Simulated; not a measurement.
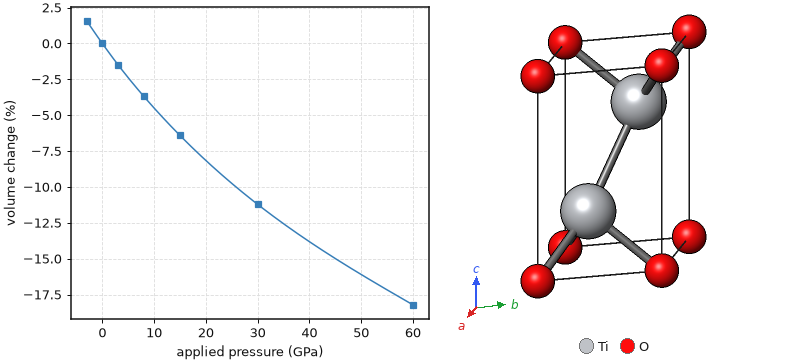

The plot gives the computed volume change against applied pressure for Ti₂O, space group P-3m1 (No. 164). The conventional cell is drawn beside the plot.

The given structure:
```cif
data_structure
_symmetry_space_group_name_H-M 'P 1'
_symmetry_Int_Tables_number 1
_cell_length_a 2.9514
_cell_length_b 2.9514
_cell_length_c 4.8140
_cell_angle_alpha 90.000
_cell_angle_beta 90.000
_cell_angle_gamma 120.000
_cell_volume 36.32
loop_
_atom_site_label
_atom_site_type_symbol
_atom_site_fract_x
_atom_site_fract_y
_atom_site_fract_z
_atom_site_occupancy
Ti1 Ti 0.66667 0.33333 0.26890 1
Ti2 Ti 0.33333 0.66667 0.73110 1
O1 O 0.00000 0.00000 0.00000 1
```

How it was computed, with an electronic-structure code: volume, enthalpy and cell of a crystal along a series of hydrostatic pressures at zero temperature, keeping its symmetry; changes are against the given cell; the k mesh follows the cell and the gap; plane waves with PAW datasets, Γ-centred k mesh. Level: r2SCAN, no spin polarisation.

```json
{"setting": "wave cutoff", "value": "500 eV"}
{"setting": "occupations", "value": "Gaussian"}
{"setting": "k mesh at zero pressure", "value": "18×18×10"}
{"setting": "smearing width at zero pressure", "value": "0.1 eV"}
```

### Read off the course of the volume change.

It falls from 1.56 % at applied pressure −3 GPa to −18.21 % at 60 GPa.

### Is there a gap?

No, the levels on the k mesh show a metal at every point.

Keep in mind: no spin polarisation, a magnetic state may lie lower.

Cost: 7 timed runs behind this (inputs of 3 atoms) took 51 s to 2.9 min of wall time each (median 57 s), on one thread of Intel Xeon 6975P-C (Granite Rapids) or Intel Xeon Platinum 8259CL (Skylake/Cascade Lake). Among them: r2SCAN cell relaxation, 2.9 min. Launch command: `dft run input.yaml --threads 1 --pin off --max-ram 2560MiB --backend cpu --events-out ev --progress --plain --runs-dir out`. The hosts were shared, and the program was a development build.
